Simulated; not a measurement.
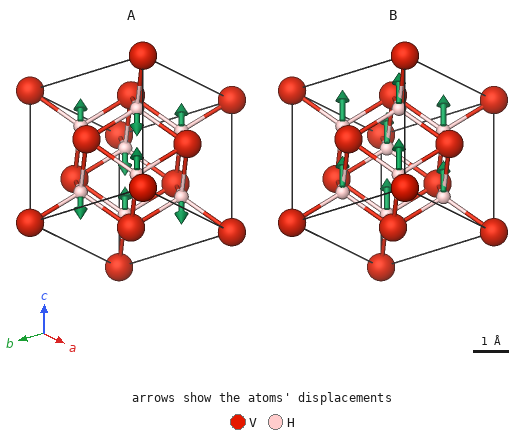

Modes of crystalline VH₂ at 0.98 times its rest volume, space group Fm-3m (No. 225), at the zone centre (one member of each degenerate set). The green arrows give the relative displacements of the atoms. Style: ball-and-stick. Shown: the conventional cell (4 times the calculation's cell), from a free direction. Lengths and directions refer to the drawn axes.

Level of theory: DFT LDA, scalar-relativistic, plane waves, PAW.

The frequencies depend somewhat on the k-mesh and the smearing.

Give the symmetry species and the selection rules of each.

Answer. A is T₂g, Raman-active by symmetry (1434 cm⁻¹). B is T₁u, infrared-active by symmetry (1264 cm⁻¹). The crystal has a centre of inversion, so no mode is both. In a metal the free carriers screen the infrared response.

The LDA phonon run behind this took 30 s of wall time on one thread of Arm Neoverse V1, with a peak memory of 0.59 GiB. The host was shared, and the program was a development build.
